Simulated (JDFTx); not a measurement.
# HfCo (Pm-3m) in JDFTx: reference runs

Aim: a first look at HfCo with PBE, on the cell as given.

Everything below comes from runs of JDFTx 1.7.0 (patched build). Logs are shortened: lines on timing, memory, paths and dates and some standing lists are left out, and cuts for length are marked. The log counts tension as positive stress, the text compression.

## Step 1: The structure

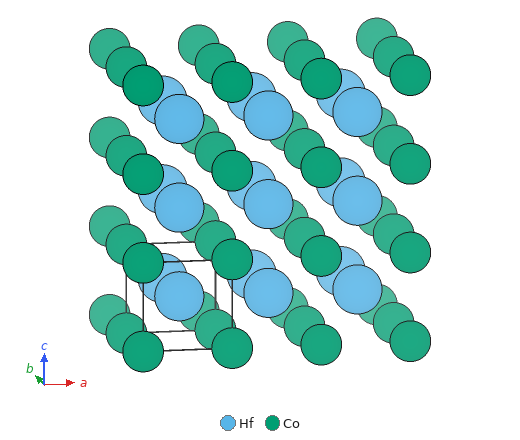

The structure, seen slightly off an axis (hafnium blue, cobalt teal).

## Step 2: Single point, PBE, collinear spin, ferromagnetic start

The input, HfCo.in:

```
lattice \
    5.9790934583     0.0000000000     0.0000000000 \
    0.0000000000     5.9790934583     0.0000000000 \
    0.0000000000     0.0000000000     5.9790934583
coords-type Lattice
ion Hf     0.5000000000     0.5000000000     0.5000000000 1
ion Co     0.0000000000     0.0000000000     0.0000000000 1

ion-species pseudo/Hf.upf
ion-species pseudo/Co.upf
elec-cutoff 48 384
elec-ex-corr gga-PBE
kpoint-folding 8 8 8
elec-smearing Fermi 0.0018374661
elec-n-bands 22
spintype z-spin
initial-magnetic-moments Co 2
elec-initial-magnetization 2 no
electronic-SCF nIterations 100 energyDiffThreshold 1e-09
electronic-minimize nIterations 30 energyDiffThreshold 1e-7
converge-empty-states yes
forces-output-coords Cartesian

dump-name run.$VAR
dump End Ecomponents EigStats BandEigs Kpoints Forces Stress
```

Potentials or basis: PseudoDojo-SR-PBE-0.5-standard.

Launch:

```
jdftx -c 1 -i HfCo.in -o HfCo.out
```

The log of the run:

```text
*************** JDFTx 1.7.0 (patched build) ***************

Input parsed successfully to the following command list (including defaults):
[... the input with its defaults ...]

---------- Setting up symmetries ----------

Found 48 point-group symmetries of the bravais lattice
Found 48 space-group symmetries with basis
Applied RMS atom displacement 0 bohrs to make symmetries exact.

---------- Initializing the Grid ----------
R =
[      5.97909            0            0  ]
[            0      5.97909            0  ]
[            0            0      5.97909  ]
unit cell volume = 213.75
G =
[    1.05086          0          0  ]
[          0    1.05086          0  ]
[          0          0    1.05086  ]
Minimum fftbox size, Smin = [  56  56  56  ]
Chosen fftbox size, S = [  56  56  56  ]

---------- Initializing tighter grid for wavefunction operations ----------
R =
[      5.97909            0            0  ]
[            0      5.97909            0  ]
[            0            0      5.97909  ]
unit cell volume = 213.75
G =
[    1.05086          0          0  ]
[          0    1.05086          0  ]
[          0          0    1.05086  ]
Minimum fftbox size, Smin = [  40  40  40  ]
Chosen fftbox size, S = [  40  40  40  ]

---------- Exchange Correlation functional ----------
Initalized PBE GGA exchange.
Initalized PBE GGA correlation.

---------- Setting up pseudopotentials ----------
Width of ionic core gaussian charges (only for fluid interactions / plotting) set to 0

Reading pseudopotential file 'pseudo/Hf.upf':
  'Hf' pseudopotential, 'PBE' functional
  Generated using ONCVPSP code by D. R. Hamann
  12 valence electrons, 4 orbitals, 8 projectors, 1001 radial grid points, with lMax = 3
    5S    l: 0   occupation:  2.0   eigenvalue: -2.462799
    5P    l: 1   occupation:  6.0   eigenvalue: -1.307320
    5D    l: 2   occupation:  2.0   eigenvalue: -0.098817
    6S    l: 0   occupation:  2.0   eigenvalue: -0.187732
  Core radius for overlap checks: 2.38 bohrs.

Reading pseudopotential file 'pseudo/Co.upf':
  'Co' pseudopotential, 'PBE' functional
  Generated using ONCVPSP code by D. R. Hamann
  17 valence electrons, 4 orbitals, 6 projectors, 1001 radial grid points, with lMax = 2
    3S    l: 0   occupation:  2.0   eigenvalue: -3.763303
    3P    l: 1   occupation:  6.0   eigenvalue: -2.412101
    3D    l: 2   occupation:  7.0   eigenvalue: -0.301498
    4S    l: 0   occupation:  2.0   eigenvalue: -0.201022
  Core radius for overlap checks: 1.60 bohrs.

Initialized 2 species with 2 total atoms.

Folded 1 k-points by 8x8x8 to 512 k-points.

---------- Setting up k-points, bands, fillings ----------
Reduced to 35 k-points under symmetry.
Computing the number of bands and number of electrons
Calculating initial fillings.
nElectrons:  29.000000   nBands: 22   nStates: 70

----- Setting up reduced wavefunction bases (one per k-point) -----
average nbasis = 3396.604 , ideal nbasis = 3395.173

---------- Setting up ewald sum ----------
Optimum gaussian width for ewald sums = 2.125072 bohr.
Real space sum over 1331 unit cells with max indices [  5  5  5  ]
Reciprocal space sum over 2197 terms with max indices [  6  6  6  ]

---------- Allocating electronic variables ----------
Initializing wave functions:  linear combination of atomic orbitals
Note: number of bands (22) exceeds available atomic orbitals (20)
Hf pseudo-atom occupations:   s ( 2 2 )  p ( 6 )  d ( 2 )
Co (M=2) pseudo-atom majority spin occupations:   s ( 1 0.5 )  p ( 3 )  d ( 5 )
Co (M=2) pseudo-atom minority spin occupations:   s ( 1 0 )  p ( 3 )  d ( 3.5 )
	FillingsUpdate:  mu: +0.879636974  nElectrons: 29.000000  magneticMoment: [ Abs: 0.13256  Tot: +0.12562 ]
LCAOMinimize: Iter:   0  F: -184.7650192747775577  |grad|_K:  2.757e-02  alpha:  1.000e+00
	FillingsUpdate:  mu: +0.886764723  nElectrons: 29.000000  magneticMoment: [ Abs: 0.08093  Tot: -0.08086 ]
LCAOMinimize: Iter:   1  F: -189.1771554771667923  |grad|_K:  8.175e-03  alpha:  3.180e-01  linmin: -6.114e-02  cgtest:  1.511e+00
LCAOMinimize: Encountered beta<0, resetting CG.
[... 33 lines of inner loops ...]
LCAOMinimize: Iter:  13  F: -192.5091995054946779  |grad|_K:  6.098e-06  alpha:  2.476e-01  linmin:  6.666e-05  cgtest: -2.955e-03
	FillingsUpdate:  mu: +0.664584463  nElectrons: 29.000000  magneticMoment: [ Abs: 0.20154  Tot: +0.20113 ]
LCAOMinimize: Iter:  14  F: -192.5091996723004399  |grad|_K:  4.412e-06  alpha:  2.650e-01  linmin: -8.663e-07  cgtest:  5.315e-03
LCAOMinimize: Converged (|Delta F|<1.000000e-06 for 2 iters).

-------- Electronic minimization -----------
Will mix electronic density at each iteration.
	FillingsUpdate:  mu: +0.664584463  nElectrons: 29.000000  magneticMoment: [ Abs: 0.20154  Tot: +0.20113 ]
	FillingsUpdate:  mu: +0.655273444  nElectrons: 29.000000  magneticMoment: [ Abs: 0.20154  Tot: +0.20113 ]
SCF: Cycle:  0   F: -192.476629567351779   dF: +3.257e-02   |Residual|: 3.214e-01   |deigs|: 4.883e-02
	FillingsUpdate:  mu: +0.594221536  nElectrons: 29.000000  magneticMoment: [ Abs: 0.21984  Tot: +0.19809 ]
SCF: Cycle:  1   F: -191.799884138481900   dF: +6.767e-01   |Residual|: 6.197e-01   |deigs|: 8.481e-02
	FillingsUpdate:  mu: +0.634612154  nElectrons: 29.000000  magneticMoment: [ Abs: 0.17536  Tot: +0.15517 ]
SCF: Cycle:  2   F: -192.595004291204162   dF: -7.951e-01   |Residual|: 8.913e-02   |deigs|: 6.438e-02
	FillingsUpdate:  mu: +0.628226438  nElectrons: 29.000000  magneticMoment: [ Abs: 0.15187  Tot: +0.07863 ]
SCF: Cycle:  3   F: -192.600890047293660   dF: -5.886e-03   |Residual|: 2.510e-02   |deigs|: 1.240e-02
	FillingsUpdate:  mu: +0.626294721  nElectrons: 29.000000  magneticMoment: [ Abs: 0.13354  Tot: +0.08435 ]
SCF: Cycle:  4   F: -192.601335251980998   dF: -4.452e-04   |Residual|: 1.987e-02   |deigs|: 3.330e-03
	FillingsUpdate:  mu: +0.627632752  nElectrons: 29.000000  magneticMoment: [ Abs: 0.12362  Tot: +0.08394 ]
SCF: Cycle:  5   F: -192.602174689466693   dF: -8.394e-04   |Residual|: 7.799e-03   |deigs|: 2.068e-03
	FillingsUpdate:  mu: +0.627446345  nElectrons: 29.000000  magneticMoment: [ Abs: 0.11690  Tot: +0.08372 ]
SCF: Cycle:  6   F: -192.602315691137022   dF: -1.410e-04   |Residual|: 2.782e-03   |deigs|: 4.561e-04
	FillingsUpdate:  mu: +0.627444740  nElectrons: 29.000000  magneticMoment: [ Abs: 0.11511  Tot: +0.08227 ]
SCF: Cycle:  7   F: -192.602315667286149   dF: +2.385e-08   |Residual|: 2.755e-03   |deigs|: 3.266e-05
	FillingsUpdate:  mu: +0.627494276  nElectrons: 29.000000  magneticMoment: [ Abs: 0.10712  Tot: +0.07668 ]
SCF: Cycle:  8   F: -192.602309667802416   dF: +5.999e-06   |Residual|: 3.128e-03   |deigs|: 9.323e-05
	FillingsUpdate:  mu: +0.627493133  nElectrons: 29.000000  magneticMoment: [ Abs: 0.09730  Tot: +0.07059 ]
SCF: Cycle:  9   F: -192.602323804604367   dF: -1.414e-05   |Residual|: 2.139e-03   |deigs|: 1.168e-04
	FillingsUpdate:  mu: +0.627470706  nElectrons: 29.000000  magneticMoment: [ Abs: 0.09177  Tot: +0.06723 ]
SCF: Cycle: 10   F: -192.602331402526715   dF: -7.598e-06   |Residual|: 1.224e-03   |deigs|: 8.956e-05
	FillingsUpdate:  mu: +0.627515088  nElectrons: 29.000000  magneticMoment: [ Abs: 0.07273  Tot: +0.05460 ]
SCF: Cycle: 11   F: -192.602333008199452   dF: -1.606e-06   |Residual|: 8.575e-04   |deigs|: 1.709e-04
	FillingsUpdate:  mu: +0.627512123  nElectrons: 29.000000  magneticMoment: [ Abs: 0.06011  Tot: +0.04572 ]
SCF: Cycle: 12   F: -192.602334919020990   dF: -1.911e-06   |Residual|: 1.567e-04   |deigs|: 1.272e-04
	FillingsUpdate:  mu: +0.627516935  nElectrons: 29.000000  magneticMoment: [ Abs: 0.05836  Tot: +0.04441 ]
SCF: Cycle: 13   F: -192.602334972428508   dF: -5.341e-08   |Residual|: 1.541e-04   |deigs|: 1.695e-05
	FillingsUpdate:  mu: +0.627544927  nElectrons: 29.000000  magneticMoment: [ Abs: 0.04914  Tot: +0.03747 ]
SCF: Cycle: 14   F: -192.602335061810322   dF: -8.938e-08   |Residual|: 8.461e-05   |deigs|: 8.804e-05
	FillingsUpdate:  mu: +0.627552633  nElectrons: 29.000000  magneticMoment: [ Abs: 0.04579  Tot: +0.03499 ]
SCF: Cycle: 15   F: -192.602335094373785   dF: -3.256e-08   |Residual|: 6.392e-05   |deigs|: 3.212e-05
	FillingsUpdate:  mu: +0.627560955  nElectrons: 29.000000  magneticMoment: [ Abs: 0.04191  Tot: +0.03204 ]
SCF: Cycle: 16   F: -192.602335117010597   dF: -2.264e-08   |Residual|: 5.079e-05   |deigs|: 3.680e-05
	FillingsUpdate:  mu: +0.627569116  nElectrons: 29.000000  magneticMoment: [ Abs: 0.03762  Tot: +0.02866 ]
SCF: Cycle: 17   F: -192.602335135736496   dF: -1.873e-08   |Residual|: 3.424e-05   |deigs|: 4.124e-05
	FillingsUpdate:  mu: +0.627574863  nElectrons: 29.000000  magneticMoment: [ Abs: 0.03427  Tot: +0.02602 ]
SCF: Cycle: 18   F: -192.602335146422234   dF: -1.069e-08   |Residual|: 1.823e-05   |deigs|: 3.193e-05
	FillingsUpdate:  mu: +0.627576019  nElectrons: 29.000000  magneticMoment: [ Abs: 0.03325  Tot: +0.02519 ]
SCF: Cycle: 19   F: -192.602335152848696   dF: -6.426e-09   |Residual|: 1.416e-05   |deigs|: 1.117e-05
	FillingsUpdate:  mu: +0.627576419  nElectrons: 29.000000  magneticMoment: [ Abs: 0.03298  Tot: +0.02502 ]
SCF: Cycle: 20   F: -192.602335155971616   dF: -3.123e-09   |Residual|: 2.265e-05   |deigs|: 5.617e-06
	FillingsUpdate:  mu: +0.627574870  nElectrons: 29.000000  magneticMoment: [ Abs: 0.03403  Tot: +0.02576 ]
SCF: Cycle: 21   F: -192.602335155518546   dF: +4.531e-10   |Residual|: 4.588e-05   |deigs|: 1.048e-05
	FillingsUpdate:  mu: +0.627577979  nElectrons: 29.000000  magneticMoment: [ Abs: 0.03206  Tot: +0.02433 ]
SCF: Cycle: 22   F: -192.602335159661379   dF: -4.143e-09   |Residual|: 3.260e-05   |deigs|: 2.651e-05
	FillingsUpdate:  mu: +0.627579744  nElectrons: 29.000000  magneticMoment: [ Abs: 0.03082  Tot: +0.02342 ]
SCF: Cycle: 23   F: -192.602335161637569   dF: -1.976e-09   |Residual|: 2.378e-05   |deigs|: 1.562e-05
	FillingsUpdate:  mu: +0.627580446  nElectrons: 29.000000  magneticMoment: [ Abs: 0.03040  Tot: +0.02308 ]
SCF: Cycle: 24   F: -192.602335162491215   dF: -8.536e-10   |Residual|: 2.756e-05   |deigs|: 5.596e-06
	FillingsUpdate:  mu: +0.627585217  nElectrons: 29.000000  magneticMoment: [ Abs: 0.02688  Tot: +0.02049 ]
SCF: Cycle: 25   F: -192.602335166557424   dF: -4.066e-09   |Residual|: 7.867e-06   |deigs|: 3.331e-05
	FillingsUpdate:  mu: +0.627585191  nElectrons: 29.000000  magneticMoment: [ Abs: 0.02691  Tot: +0.02051 ]
SCF: Cycle: 26   F: -192.602335166906784   dF: -3.494e-10   |Residual|: 1.268e-05   |deigs|: 3.834e-06
	FillingsUpdate:  mu: +0.627585423  nElectrons: 29.000000  magneticMoment: [ Abs: 0.02673  Tot: +0.02038 ]
SCF: Cycle: 27   F: -192.602335167218229   dF: -3.114e-10   |Residual|: 1.508e-05   |deigs|: 3.166e-06
SCF: Converged (|Delta E|<1.000000e-09 for 2 iters).

Setting wave functions to eigenvectors of Hamiltonian
Converging empty states (this may take a while): |deigs|: 1.230e-04

# Stress tensor in Cartesian coordinates [Eh/a0^3]:
[  5.69777e-05            0            0  ]
[            0  5.69777e-05            0  ]
[            0            0  5.69777e-05  ]

# Ionic positions in lattice coordinates:
ion Hf   0.500000000000000   0.500000000000000   0.500000000000000 1
ion Co   0.000000000000000   0.000000000000000   0.000000000000000 1

# Forces in Cartesian coordinates:
force Hf  -0.000000000000000  -0.000000000000000  -0.000000000000000 1
force Co  -0.000000000000000   0.000000000000000   0.000000000000000 1

# Energy components:
   Eewald =     -130.0982912574228010
       EH =       53.1784760569067103
     Eloc =     -156.4202277584068099
      Enl =      -16.0777095312179199
      Exc =      -42.2932190453147925
 Exc_core =       16.8755518082395923
       KE =       82.2337928276804746
-------------------------------------
     Etot =     -192.6016268995355176
       TS =        0.0007082676827113
-------------------------------------
        F =     -192.6023351672182287

IonicMinimize: Iter:   0  F: -192.602335167218229  |grad|_K:  0.000e+00
IonicMinimize: Converged (|grad|_K<1.000000e-04).

#--- Lowdin population analysis ---
# oxidation-state Hf -0.026
# magnetic-moments Hf -0.001
# oxidation-state Co +0.290
# magnetic-moments Co +0.023

Dumping 'run.eigStats' ...
	eMin: -2.858960 at state 0 ( [ +0.000000 +0.000000 +0.000000 ] spin 1 )
	HOMO: +0.622466 at state 43 ( [ +0.000000 +0.125000 +0.500000 ] spin -1 )
	mu  : +0.627586
	LUMO: +0.628349 at state 10 ( [ +0.000000 +0.250000 +0.375000 ] spin 1 )
	eMax: +1.139119 at state 4 ( [ +0.000000 +0.000000 +0.500000 ] spin 1 )
	HOMO-LUMO gap: +0.005883
	Optical gap  : +0.012211 at state 59 ( [ +0.125000 +0.500000 +0.500000 ] spin -1 )
Done!
[note: the HOMO, LUMO and gaps printed at the end count levels as full or empty at half filling, so they show a gap where a level is partly filled]
```

Run time: 7.7 min. Hardware: 1 thread of Arm Neoverse V1, shared host; peak memory 0.32 GiB.

Results:

| Item | Value |
| --- | --- |
| Free energy | -5240.9765 eV |
| Pressure | -1.7 GPa |
| Band gap on the k mesh | none (metal or under the smearing width) |
| Net moment | 0.02 μB per cell |
| Absolute moment | 0.03 μB per cell |
| Site moments | Hf -0.00; Co +0.02 μB |

Levels at points of the mesh, in eV from the Fermi level:
Spin up:
```
           k point  band 11  band 12  band 13  band 14  band 15  band 16  band 17  band 18
(0.00, 0.00, 0.00)    -3.74    -1.38    -1.38    -1.38     1.06     1.06     5.21     5.21
(0.00, 0.00, 0.50)    -2.17    -1.41    -1.41    -1.04    -0.70    -0.17     1.43     1.43
(0.00, 0.50, 0.50)    -2.26    -2.26    -0.68    -0.32     0.66     0.66     1.61     4.13
(0.50, 0.50, 0.50)    -2.47    -2.02    -2.02    -2.02    -0.65    -0.65     4.74     6.71
```
Spin down:
| k point | band 12 | band 13 | band 14 | band 15 | band 16 | band 17 |
| --- | --- | --- | --- | --- | --- | --- |
| (0.00, 0.00, 0.00) | -1.36 | -1.36 | -1.36 | 1.08 | 1.08 | 5.21 |
| (0.00, 0.00, 0.50) | -1.39 | -1.39 | -1.03 | -0.71 | -0.14 | 1.43 |
| (0.00, 0.50, 0.50) | -2.25 | -0.64 | -0.29 | 0.66 | 0.66 | 1.61 |
| (0.50, 0.50, 0.50) | -2.00 | -2.00 | -2.00 | -0.62 | -0.62 | 4.74 |

Caveat: the starting moments collapsed, and a magnetic state may lie lower. Spin-orbit coupling is left out, which matters for the levels of Hf.
